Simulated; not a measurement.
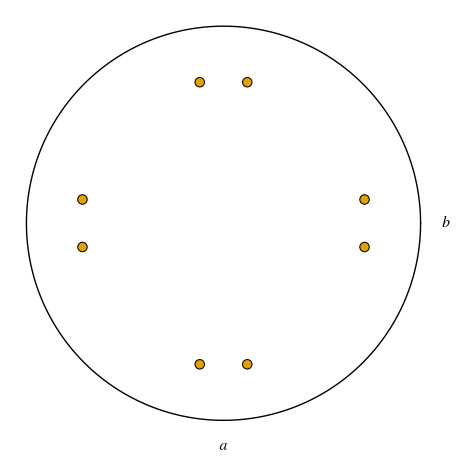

Stereographic projection: filled dots lie in the upper hemisphere, open rings in the lower. The c axis points at the viewer. The poles are all faces of one general form. Computed from the symmetry operations of a computed or model structure of composition RbNbO3.

Which point group is this?

Answer. 4mm (C4v), order 8, tetragonal system: one fourfold axis, four mirror planes.

Can such a crystal be piezoelectric, pyroelectric or chiral?

Answer. It is not centrosymmetric; polar, so pyroelectricity and piezoelectricity are allowed; it is not chiral.

The PBEsol single point behind this (5 atoms in its input) took 8.1 s (wall time) on one thread (processor not recorded). The program was a development build.
